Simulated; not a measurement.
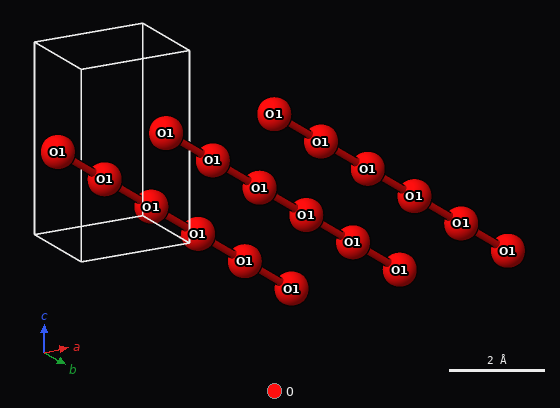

The starting point is a symmetric starting cell of O. The picture is a ball-and-stick view of the cell of the calculation, repeated 2 × 6 × 1 with one cell outlined, seen from a free direction.

Method: DFT PBEsol, scalar-relativistic, plane waves, PAW. (plane-wave cutoff 420 eV; k-point mesh 14 × 26 × 10; occupations gaussian; smearing width 0.1 eV; no spin polarisation)

Now this is done to it. The cell is strained by −2.1 % along b, −2.2 % along a, −5.2 % along [1 0 3] (volume −9.3 %), the atoms keeping their fractional coordinates. No relaxation follows. The starting cell wasn't computed here and needn't be at equilibrium, so the pressure needn't be due to the change alone.

### Predict the response.

Some distances before and after: O–O 1.520 → 1.488 Å. The space group stays P2/m (No. 10). The pressure is 0.8 GPa (not all of it need come from the change, since the unchanged cell can be under pressure at this level too). The principal stresses (compression positive) are 1.8 GPa along b, 0.6 GPa along a, none along the third axis. All forces vanish by symmetry.

Drawn alike, the variant:

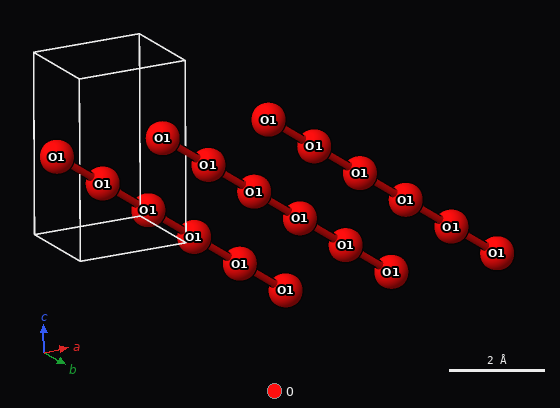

Cost: the PBEsol single point behind this took 28 s (wall time) on one thread (processor not recorded). The command was `dft run input.yaml --threads 1 --pin off --max-ram 1331MiB --backend cpu --events-out ev --progress --plain --runs-dir out`. The program was a development build.
